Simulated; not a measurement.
# MoSe₃: single-point calculation

The run: single-point calculation of MoSe₃ (Pm-3m, 4 atoms in the cell). Method and program: DFT PBE+U, scalar-relativistic, plane waves, PAW, Ueff = 4.38 eV on Mo d, spin-polarised.

The structure was made by swapping elements on the sites of another compound; it need not be a known phase. It belongs to a series of runs on one base structure; here: O -> Se, W -> Mo on all its sites.

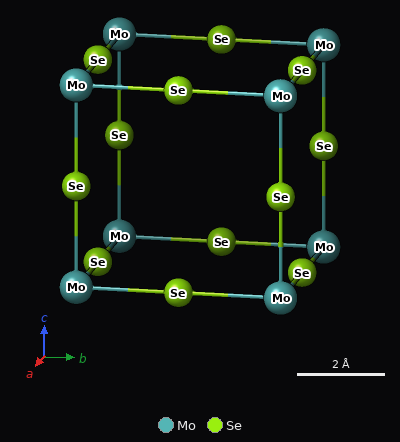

Figure 1. The structure as given in the input (ball-and-stick view of the cell of the calculation, seen slightly off an axis). Near neighbours in the crystal (not all of them lie inside the picture): Mo has 6 Se at 2.41 Å; Se has 2 Mo at 2.41 Å.

## Input file
```yaml
crystal:
  lattice:
    - [4.8218001669, 0.0, 0.0]
    - [0.0, 4.8218001669, 0.0]
    - [0.0, 0.0, 4.8218001669]
  atoms:
    - { symbol: Mo, position: [0.0, 0.0, 0.0], spin: 1.0 }
    - { symbol: Se, position: [0.0, 0.0, 0.5] }
    - { symbol: Se, position: [0.0, 0.5, 0.0] }
    - { symbol: Se, position: [0.5, 0.0, 0.0] }
basis:
  ecutwfc: 420
kpoints:
  mp_grid: { grid: [4, 4, 4] }
hamiltonian:
  xc: pbe
  hubbard: { sites: [{ species: Mo, l: d, u_eff: 4.38 }] }
scf:
  occupations: { method: gaussian, width: 0.1 }
  lower_state_search: "off"
output:
  forces: true
  stress: true
  eigenvalues: true
  populations: true
magnetization:
  spin_polarized: true
```

Run on 1 thread of Intel Xeon (Emerald Rapids), 32 GiB of memory available, shared host.

Run as:
```bash
dft run input.yaml --threads 1 --pin off --max-ram 2560MiB --backend cpu --events-out ev --progress --plain --runs-dir out
```

## The program's output
```
Mo: projections on atomic orbitals take those of the free atom [Ar 3d10] 4s2 4p6 4d5 5s1, of charge +0.00 (hamiltonian.pseudopotentials.projection_atoms); the dataset's partial waves leave at most 6.0e-6 of an orbital's norm unspanned inside its sphere
Se: projections on atomic orbitals take those of the free atom [Ar] 3d10 4s2 4p4, of charge +0.00 (hamiltonian.pseudopotentials.projection_atoms); the dataset's partial waves leave at most 2.3e-6 of an orbital's norm unspanned inside its sphere
Engine: dft, x86_64-unknown-linux-gnu
Pseudopotentials: kind: paw
Pseudopotential: Mo, paw, valence charge 14, recommended cutoff 420 eV (normal), Mo.paw
Pseudopotential: Se, paw, valence charge 16, recommended cutoff 420 eV (normal), Se.paw
Functional definition: PBE
  parameter kappa = 0.804
  parameter beta = 0.06672455060314922
  exchange = pbe_x(kappa = kappa, mu = beta*pi^2/3)
  correlation = pbe_c(beta = beta)
Crystal: 4 atoms, lattice volume = 112.106 Å³
Basis set: ecut = 420 eV, 2109 PW (Γ), exchange–correlation on 72×72×72 points (8 copies of the dense FFT grid, shifted against one another)
Bands: 38, of which v1, the nominal top of the filled ones, is band 31 counted from 1 (30 counted from 0)
Symmetry: 48 space group operations
Space group: Pm-3m (ITA 221), of the structure as read, at distance tolerance 4.8e-5 Å
Magnetic group: BNS 221.92 (UNI 1594), of the structure as read, at distance tolerance 4.8e-5 Å
k-points: 10 of 64
Non-local potential: Mo, projectors of the file, l = 0: 3, l = 1: 2, l = 2: 2, l = 3: 1
Non-local potential: Se, projectors of the file, l = 0: 2, l = 1: 2, l = 2: 3, l = 3: 1
PAW form: soft (Blöchl's): semilocal exchange-correlation on the pseudo side does not see the compensation charge
PAW one-centre angular grid: Mo, 590 points (default); XC on 64 Gauss nodes
PAW one-centre angular grid: Se, 590 points (default); XC on 64 Gauss nodes
Initial density: superposition of atomic densities (chi_scale 0.1, normalization cell)
Starting moments: Σ|m| = 1 μB on 1 of 4 sites
Initial wavefunctions: pseudopotential atomic-orbital guess
Functional: x = pbe(κ = 0.804, μ = 0.2195149727645171), c = pbe(β = 0.06672455060314922)
SCF iter   1: F=—  HF=-21358.729028 eV  |F-HF|=—  |Δ(HF+E_count)|=         —  Δρ=4.77e-2 (↑4.77e-2 ↓2.93e-2)  dr2=1.07e1  dr2_m=2.43e-1  M=0.000 μB ∫|m|=0.822 μB  β_m=0.30  ethr=3.10e-3  ⟨swp⟩=6.0  Hψ=2803  notcnv=0
preconditioner: auto → Resta (q_TF=auto, 2.472 Å⁻¹)  ε∞=4.4  [insulator: Δε(μ)=0.452 eV  Ē_g=9.305 eV  σ=0.100 eV  W_gap=1.00  n_scr=26 (ndim 8)  ℏωp=17.2 eV  f_vac=0.189  D(μ)=0.01/eV (n_scr^D=0)  ε∞_Penn≈4.4]
spin=Collinear: Resta preconditioning applied to the charge; magnetization (m = ρ↑ − ρ↓) channel mixes plain (no charge-response kernel on spin).
SCF iter   2: F=—  HF=-21356.971652 eV  |F-HF|=—  |Δ(HF+E_count)|=    1.76e0  Δρ=1.61e-2 (↑1.61e-2 ↓1.31e-2)  dr2=6.00e-1  dr2_m=7.97e-2  M=0.080 μB ∫|m|=0.970 μB  β_m=0.30  ethr=3.10e-3  ⟨swp⟩=3.0  Hψ=1391  notcnv=0  defer=39
SCF iter   3: F=—  HF=-21356.966541 eV  |F-HF|=—  |Δ(HF+E_count)|=   5.11e-3  Δρ=1.03e-2 (↑7.06e-3 ↓1.03e-2)  dr2=4.56e-1  dr2_m=2.12e-2  M=0.241 μB ∫|m|=1.043 μB  β_m=1.00  ethr=9.68e-4  ⟨swp⟩=2.0  Hψ=949  notcnv=0  defer=40
SCF iter   4: F=—  HF=-21357.620540 eV  |F-HF|=—  |Δ(HF+E_count)|=   6.54e-1  Δρ=2.56e-2 (↑2.56e-2 ↓1.77e-2)  dr2=4.47e0  dr2_m=2.24e-2  M=-0.000 μB ∫|m|=0.863 μB  β_m=0.30  ethr=7.35e-4  ⟨swp⟩=3.0  Hψ=1350  notcnv=0  defer=37
SCF iter   5: F=—  HF=-21356.931169 eV  |F-HF|=—  |Δ(HF+E_count)|=   6.89e-1  Δρ=2.74e-3 (↑2.46e-3 ↓2.74e-3)  dr2=2.77e-2  dr2_m=2.40e-3  M=0.040 μB ∫|m|=1.019 μB  β_m=1.00  ethr=7.35e-4  ⟨swp⟩=3.0  Hψ=1583  notcnv=0  defer=38
SCF iter   6: F=—  HF=-21356.972371 eV  |F-HF|=—  |Δ(HF+E_count)|=   4.12e-2  Δρ=2.88e-3 (↑2.88e-3 ↓2.56e-3)  dr2=6.62e-2  dr2_m=2.32e-4  M=0.026 μB ∫|m|=1.025 μB  β_m=0.30  ethr=4.47e-5  ⟨swp⟩=1.4  Hψ=790  notcnv=0  defer=37
SCF iter   7: F=—  HF=-21357.002474 eV  |F-HF|=—  |Δ(HF+E_count)|=   3.01e-2  Δρ=4.58e-3 (↑4.58e-3 ↓2.65e-3)  dr2=1.14e-1  dr2_m=1.27e-3  M=0.004 μB ∫|m|=0.949 μB  β_m=0.30  ethr=4.47e-5  ⟨swp⟩=2.0  Hψ=1407  notcnv=0  defer=37
Mixer restart at iter 7: flushing history
spin-set hold released at iteration 7 (site moments contracting): the magnetisation degrees of freedom join the quasi-Newton model from the next iteration; the mixer history was flushed
SCF iter   8: F=—  HF=-21356.994518 eV  |F-HF|=—  |Δ(HF+E_count)|=   7.96e-3  Δρ=1.17e-3 (↑5.46e-4 ↓1.17e-3)  dr2=5.41e-3  dr2_m=2.98e-4  M=0.018 μB ∫|m|=0.965 μB  β_m=0.29  ethr=4.47e-5  ⟨swp⟩=2.0  Hψ=1168  notcnv=0  defer=36
SCF iter   9: F=—  HF=-21357.001058 eV  |F-HF|=—  |Δ(HF+E_count)|=   6.54e-3  Δρ=9.71e-4 (↑4.75e-4 ↓9.71e-4)  dr2=2.90e-3  dr2_m=2.98e-4  M=0.017 μB ∫|m|=0.952 μB  β_m=0.24  ethr=8.72e-6  ⟨swp⟩=1.5  Hψ=829  notcnv=0  defer=33
SCF iter  10: F=—  HF=-21357.007090 eV  |F-HF|=—  |Δ(HF+E_count)|=   6.03e-3  Δρ=7.30e-4 (↑7.30e-4 ↓4.55e-4)  dr2=2.77e-4  dr2_m=2.97e-4  M=0.016 μB ∫|m|=0.925 μB  β_m=0.66  ethr=4.68e-6  ⟨swp⟩=2.0  Hψ=894  notcnv=0  defer=33
SCF iter  11: F=—  HF=-21357.012184 eV  |F-HF|=—  |Δ(HF+E_count)|=   5.09e-3  Δρ=4.18e-4 (↑4.18e-4 ↓2.47e-4)  dr2=8.26e-5  dr2_m=1.10e-4  M=0.020 μB ∫|m|=0.851 μB  β_m=0.81  ethr=4.46e-7  ⟨swp⟩=2.6  Hψ=1420  notcnv=0  defer=33
SCF iter  12: F=—  HF=-21357.012603 eV  |F-HF|=—  |Δ(HF+E_count)|=   4.19e-4  Δρ=3.35e-4 (↑3.35e-4 ↓2.28e-4)  dr2=2.34e-5  dr2_m=8.01e-5  M=0.020 μB ∫|m|=0.807 μB  β_m=0.91  ethr=1.33e-7  ⟨swp⟩=2.1  Hψ=1385  notcnv=0  defer=33
SCF iter  13: F=—  HF=-21357.013146 eV  |F-HF|=—  |Δ(HF+E_count)|=   5.43e-4  Δρ=3.50e-4 (↑3.50e-4 ↓1.90e-4)  dr2=5.40e-5  dr2_m=7.47e-5  M=0.019 μB ∫|m|=0.749 μB  β_m=0.37  ethr=3.78e-8  ⟨swp⟩=3.0  Hψ=1411  notcnv=0  defer=33
SCF iter  14: F=—  HF=-21357.013693 eV  |F-HF|=—  |Δ(HF+E_count)|=   5.47e-4  Δρ=2.93e-4 (↑2.93e-4 ↓2.26e-4)  dr2=1.37e-5  dr2_m=6.46e-5  M=0.018 μB ∫|m|=0.685 μB  β_m=0.98  ethr=3.78e-8  ⟨swp⟩=2.9  Hψ=1452  notcnv=0  defer=33
SCF iter  15: F=—  HF=-21357.014108 eV  |F-HF|=—  |Δ(HF+E_count)|=   4.14e-4  Δρ=2.75e-4 (↑2.75e-4 ↓2.07e-4)  dr2=1.11e-5  dr2_m=5.94e-5  M=0.016 μB ∫|m|=0.640 μB  β_m=0.07  ethr=2.21e-8  ⟨swp⟩=3.0  Hψ=1442  notcnv=0  defer=33
SCF iter  16: F=—  HF=-21357.014438 eV  |F-HF|=—  |Δ(HF+E_count)|=   3.31e-4  Δρ=2.81e-4 (↑2.79e-4 ↓2.81e-4)  dr2=2.98e-5  dr2_m=6.23e-5  M=0.016 μB ∫|m|=0.597 μB  β_m=0.10  ethr=1.79e-8  ⟨swp⟩=2.9  Hψ=1472  notcnv=0  defer=34
SCF iter  17: F=—  HF=-21357.014873 eV  |F-HF|=—  |Δ(HF+E_count)|=   4.35e-4  Δρ=2.37e-4 (↑2.04e-4 ↓2.37e-4)  dr2=9.79e-6  dr2_m=4.75e-5  M=0.014 μB ∫|m|=0.545 μB  β_m=0.13  ethr=1.79e-8  ⟨swp⟩=3.0  Hψ=1472  notcnv=0  defer=34
SCF iter  18: F=—  HF=-21357.015813 eV  |F-HF|=—  |Δ(HF+E_count)|=   9.40e-4  Δρ=2.20e-4 (↑1.20e-4 ↓2.20e-4)  dr2=2.66e-5  dr2_m=2.84e-5  M=0.011 μB ∫|m|=0.413 μB  β_m=0.58  ethr=1.58e-8  ⟨swp⟩=3.5  Hψ=1826  notcnv=0  defer=34
SCF iter  19: F=—  HF=-21357.017091 eV  |F-HF|=—  |Δ(HF+E_count)|=   1.28e-3  Δρ=1.09e-4 (↑8.14e-5 ↓1.09e-4)  dr2=5.38e-5  dr2_m=6.37e-7  M=0.004 μB ∫|m|=0.080 μB  β_m=0.92  ethr=1.58e-8  ⟨swp⟩=4.1  Hψ=2160  notcnv=0  defer=34
SCF iter  20: F=—  HF=-21357.017088 eV  |F-HF|=—  |Δ(HF+E_count)|=   2.65e-6  Δρ=1.92e-4 (↑1.92e-4 ↓1.04e-4)  dr2=1.99e-4  dr2_m=2.15e-6  M=0.004 μB ∫|m|=0.097 μB  β_m=0.83  ethr=1.58e-8  ⟨swp⟩=2.5  Hψ=1510  notcnv=0  defer=34  recentre
SCF iter  21: F=—  HF=-21357.017137 eV  |F-HF|=—  |Δ(HF+E_count)|=   4.88e-5  Δρ=1.24e-4 (↑1.24e-4 ↓1.09e-4)  dr2=9.87e-5  dr2_m=4.44e-7  M=-0.001 μB ∫|m|=0.012 μB  β_m=0.84  ethr=1.58e-8  ⟨swp⟩=3.2  Hψ=1668  notcnv=0  defer=34
SCF iter  22: F=—  HF=-21357.017124 eV  |F-HF|=—  |Δ(HF+E_count)|=   1.31e-5  Δρ=2.74e-5 (↑2.74e-5 ↓1.57e-5)  dr2=3.80e-6  dr2_m=4.85e-8  M=-0.001 μB ∫|m|=0.020 μB  β_m=0.92  ethr=1.58e-8  ⟨swp⟩=2.0  Hψ=1343  notcnv=0  defer=36
SCF iter  23: F=—  HF=-21357.017126 eV  |F-HF|=—  |Δ(HF+E_count)|=   1.91e-6  Δρ=5.68e-6 (↑5.68e-6 ↓2.51e-6)  dr2=1.25e-7  dr2_m=5.56e-9  M=-0.000 μB ∫|m|=0.006 μB  β_m=0.96  ethr=6.13e-9  ⟨swp⟩=2.1  Hψ=1345  notcnv=0  defer=36
iter 24 did not close the SCF: its close was put off for a magnetic moment that had not settled (scf_convergence_deferred on its scf_iter line)
SCF iter  24: F=-21357.017126 eV  HF=-21357.017126 eV  |F-HF|=2.87e-8  |Δ(HF+E_count)|=   2.62e-7  Δρ=2.58e-6 (↑2.58e-6 ↓2.57e-6)  dr2=3.77e-8  dr2_m=1.25e-9  M=-0.000 μB ∫|m|=0.001 μB  β_m=0.98  ethr=1.61e-10  ⟨swp⟩=10.2  Hψ=3636  notcnv=0
iter 25 did not close the SCF: its close was put off for a magnetic moment that had not settled (scf_convergence_deferred on its scf_iter line)
SCF iter  25: F=-21357.017126 eV  HF=-21357.017126 eV  |F-HF|=1.04e-9  |Δ(HF+E_count)|=   1.93e-9  Δρ=6.64e-7 (↑5.10e-7 ↓6.64e-7)  dr2=1.80e-9  dr2_m=1.41e-10  M=-0.000 μB ∫|m|=0.000 μB  β_m=0.99  ethr=6.08e-11  ⟨swp⟩=2.0  Hψ=2331  notcnv=0
SCF iter  26: F=-21357.017126 eV  HF=-21357.017126 eV  |F-HF|=2.15e-10  |Δ(HF+E_count)|=   1.48e-9  Δρ=2.40e-7 (↑1.93e-7 ↓2.40e-7)  dr2=3.05e-10  dr2_m=8.43e-12  M=-0.000 μB ∫|m|=0.000 μB  ethr=2.91e-12  ⟨swp⟩=1.0  Hψ=2185  notcnv=0
WARN: the starting moments were not kept: the SCF closed with an absolute magnetisation of 1.2e-4 μB, where they sum to 1 μB in size (1 site). That is at most 0.1 of that sum. Measured as dr2_m measures the in/out step, that magnetisation stands 1.8e-9 eV from none, at or under the dr2_threshold of 1.0e-7 eV: it is no larger than a step whose dr2_m would equal this threshold. The system may hold no moment; this SCF shows only that its start led to no more than that. To try another start: raise the starting moments (crystal.atoms[].spin, magnetization.per_species, magnetization.initial_magnetization, or on a non-collinear deck that types none of these the spinor_matrix: blocks that start its atoms; where the total moment is fixed, keep their sum and leave initial_magnetization as it is; typed ones take the place of any that the run laid by itself, positive ones on a crystal's lanthanoids without a Hubbard term where scf.initial_density.shell_occupations: [] is typed) or, if the notice of its spin-set hold's release reads "site moments contracting" or "site moments show no strong build", lengthen the hold (scf.mixing.spin_hold: { on: { confirm: 4 } }). Each may lead to a state that holds a moment. A second SCF, from the converged charge density, with the starting moments and any scf.initial_density.shell_occupations laid on it anew, would have followed, and was not run: the deck does not ask for one (magnetization.retry_lost_moments is false, the default). To let it run, set magnetization.retry_lost_moments: true and run the deck again, where that key's refused combinations let it; where memory then withholds it, that run's warning says so.
SCF 1 converged in 26 iterations: F = -21357.017126 eV  dr2 = 3.05e-10
  greatest PAW one-centre occupation: 1.000 electrons in one spin orbital (limit 2), on the Se atom at site 1 (counted from 0), in its partial waves of l = 2
```

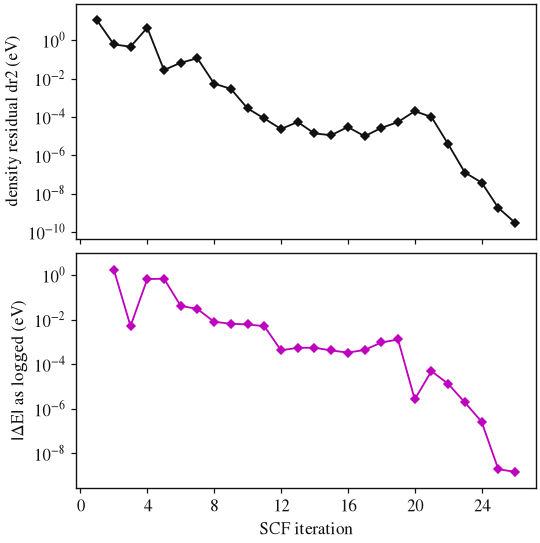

Figure 2. Convergence of the self-consistent field: density residual dr2 and size of the energy change against the SCF iteration. The residual falls unevenly and jumps up by a factor of two or more 7 times on the way down.

```
SCF converged after 26 iterations
Magnetization: -0.0000 μB (31.0000 up, 31.0000 down)
Absolute magnetization: 0.0001 μB (∫|ρ↑−ρ↓|, with the PAW one-centre terms)
Spin contamination: 0.0000 ħ² per cell (⟨S²⟩ above its minimum at these occupations)
Per-site moments (μB) at R_I (Å): [(-5.068230531370838e-5, 0.994496284423125), (1.1899932889002773e-5, 0.994496284423125), (1.1899932888596278e-5, 0.994496284423125), (1.1899932889111113e-5, 0.994496284423125)]
Free energy (F): -21357.017126 eV
Harris-Foulkes:  -21357.017126 eV  (|F-HF|=2.15e-10)
Internal energy: -21357.015230 eV  (E = F + TS)
E sigma→0 (E₀):  -21357.016178 eV
Entropy (-TS):   -0.001896 eV (-0.474 meV/atom)
Fermi energy:    7.178907 eV
--- Per-component energies (eV) ---
  E_band       = -1457.740345
  E_kinetic    = 799.620054
  E_local      = -10345.380545  (includes V_loc(G=0)·N_el)
  E_nonlocal   = -1645.050112
  E_hartree    = 4871.535576
  E_xc         = -495.849251
  E_vxc        = -523.093091  (∫ρ·V_xc dr)
  E_hubbard    = 5.402000  (on-site DFT+U / exact-exchange correction)
  E_vhub       = -0.796979  (the Hubbard potential's part of the band-sum identity)
  E_paw        = -8934.659642  (= ΣΔE_a)
  E_vpaw       = 513.890424  (= ΣTr[D̂ρ^β])
  E_aug_tail   = -0.001728  (compensation charges beyond the density's cutoff)
  E_ewald      = -5612.631582
  E_smearing   = -0.001896  (= −TS)
  E_closure    = 0.000000  (closes the sum)
  Σ components = -21357.017126   (vs F -21357.017126, Δ=0.00e0)
--- Forces (eV/Å), atoms counted from 1 ---
  atom   1  Mo    -0.00000000     0.00000000     0.00000000
  atom   2  Se    -0.00000000     0.00000000    -0.00000000
  atom   3  Se    -0.00000000    -0.00000000     0.00000000
  atom   4  Se    -0.00000000     0.00000000    -0.00000000
  max |Σ_I F_I| component: 1.77e-29 eV/Å
--- Stress (GPa, compression-positive) ---
        6.125116       0.000000       0.000000
       -0.000000       6.125116       0.000000
        0.000000       0.000000       6.125116
  P = ⅓ Tr σ = 6.1251 GPa (61.251 kbar)
--- Band table (eV; the first three rows and the last of 20) ---
  k-point 0 ↑: bands = ["-54.7846", "-40.5049", "-40.5049", "-40.5019", "-40.4795", "-40.4795", "-40.4795", "-40.4749", "-40.4749", "-40.4749", "-40.4690", "-40.4690", "-40.4685", "-40.4685", "-40.4685", "-40.4672", "-28.9177", "-28.9177", "-28.9177", "-6.9217", "-5.4570", "-5.4570", "3.2094", "3.2094", "3.2094", "5.1506", "5.1506", "5.1506", "6.2022", "6.2022", "6.2022", "7.0659", "7.0659", "7.0659", "7.6697", "7.6697", "11.0827", "13.5208"]
  k-point 1 ↑: bands = ["-54.7843", "-40.5068", "-40.5049", "-40.5027", "-40.4795", "-40.4788", "-40.4788", "-40.4756", "-40.4756", "-40.4749", "-40.4690", "-40.4688", "-40.4685", "-40.4685", "-40.4685", "-40.4674", "-28.9173", "-28.9173", "-28.9155", "-6.7122", "-5.4452", "-5.4416", "2.3861", "3.2895", "3.2895", "4.3462", "4.3462", "5.1634", "5.4050", "5.9399", "6.6988", "6.6988", "7.6766", "7.6766", "7.6846", "9.3983", "11.9709", "14.1521"]
  k-point 2 ↑: bands = ["-54.7840", "-40.5091", "-40.5049", "-40.5029", "-40.4795", "-40.4772", "-40.4772", "-40.4772", "-40.4772", "-40.4749", "-40.4690", "-40.4685", "-40.4685", "-40.4685", "-40.4684", "-40.4678", "-28.9169", "-28.9169", "-28.9133", "-6.4770", "-5.4333", "-5.4304", "1.6010", "3.4947", "3.4947", "3.7544", "3.7544", "4.7848", "5.1763", "5.7080", "6.7831", "6.7831", "7.6952", "8.4132", "8.4132", "9.8980", "13.4876", "14.0689"]
  k-point 9 ↓: bands = ["-54.7832", "-40.5093", "-40.5093", "-40.5093", "-40.4776", "-40.4776", "-40.4776", "-40.4769", "-40.4769", "-40.4769", "-40.4691", "-40.4682", "-40.4682", "-40.4682", "-40.4682", "-40.4682", "-28.9119", "-28.9119", "-28.9119", "-5.3261", "-5.3261", "-5.3261", "0.7285", "1.9298", "1.9298", "2.1592", "2.1592", "2.1592", "7.9015", "7.9015", "7.9015", "8.2506", "8.2506", "8.2506", "11.3110", "14.0547", "14.0547", "14.0547"]
Occupation matrices written to [file]
--- Löwdin populations: 4 sites ---
  site symbol       q [e]    m [muB]
     0     Mo     13.7548    -0.0001
     1     Se     16.0286     0.0000
     2     Se     16.0286     0.0000
     3     Se     16.0286     0.0000
  spilling = 0.002569 (of n_electrons = 62.000000)
```

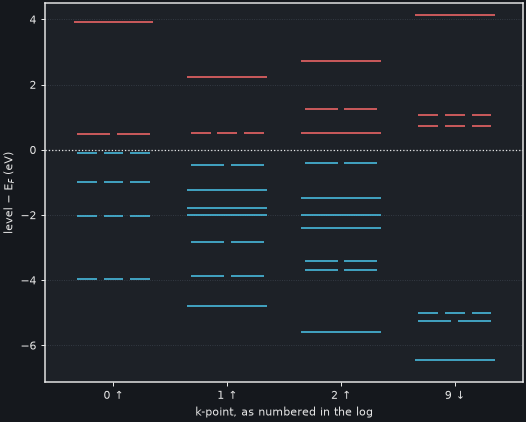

Figure 3. Kohn–Sham levels near the Fermi level (dotted) at the few k-points that the log prints; levels within 0.02 eV of each other stand side by side. The system is metallic on the full mesh.

## Key numbers

| quantity | value |
| --- | --- |
| outcome | converged |
| space group (tolerance 0.01 Å) | Pm-3m (221) |
| electrons treated | 62 |
| free energy | −21357.0171 eV |
| Fermi energy | 7.179 eV |
| gap on the k-point mesh | none (metallic) |
| net moment of the cell | 0.00 μB |
| integrated absolute moment | 0.00 μB |
| pressure | 6.13 GPa |
| largest force (length of the vector) | under 0.001 eV/Å |
| wall time | 7.3 s |
| peak memory | 0.48 GiB |

## Remarks

The electronic state found may not be the lowest one. The program warns: starting moments were lost or changed. The cell is under a pressure of 6.1 GPa at this level, so it is not at its volume of zero pressure.
